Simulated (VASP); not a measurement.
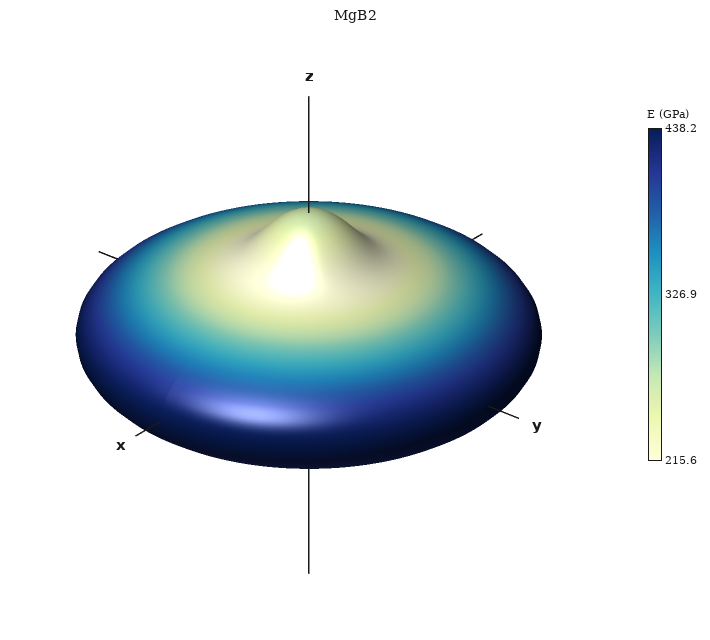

**Figure.** Young's modulus as a surface whose radius and colour give its value in each direction for MgB₂, space group P6/mmm (No. 191).

The cell shown is the relaxed one, at which the result was read.

Over all directions E runs from 216 to 438 GPa, a ratio of 2.0. E is 438 GPa along x, 438 GPa along y and 262 GPa along z, and 243 GPa along the body diagonal x + y + z. The Hill averages are K = 150 GPa and G = 130 GPa; K/G = 1.15.

How it was computed, with VASP 6.6.1: plane-wave DFT, no spin polarisation; elastic constants in Voigt order on the axes of the given cell. Level: PBE.

```json
{"setting": "k mesh", "value": "7×7×6"}
{"setting": "occupations", "value": "Gaussian"}
{"setting": "smearing width", "value": "0.02 eV"}
{"setting": "potentials", "value": "VASP PAW PBE potentials, recommended"}
{"setting": "wave cutoff", "value": "600 eV"}
{"setting": "read at", "value": "relaxed cell"}
```

Structure:
```yaml
crystal:
  lattice:
    - [3.06792, 0.00000, 0.00000]
    - [-1.53396, 2.65689, 0.00000]
    - [0.00000, 0.00000, 3.53608]
  atoms:
    - { symbol: Mg, position: [0.00000, 0.00000, 0.00000] }
    - { symbol: B, position: [0.66667, 0.33333, 0.50000] }
    - { symbol: B, position: [0.33333, 0.66667, 0.50000] }
```

The PBE elastic-constant run behind this (3 atoms in its input) needed 3.3 min of wall time on one MPI rank of Intel Xeon 6975P-C (Granite Rapids). Launch command: `mpirun -np 1 vasp_std > vasp.out`. The host was shared with other jobs.
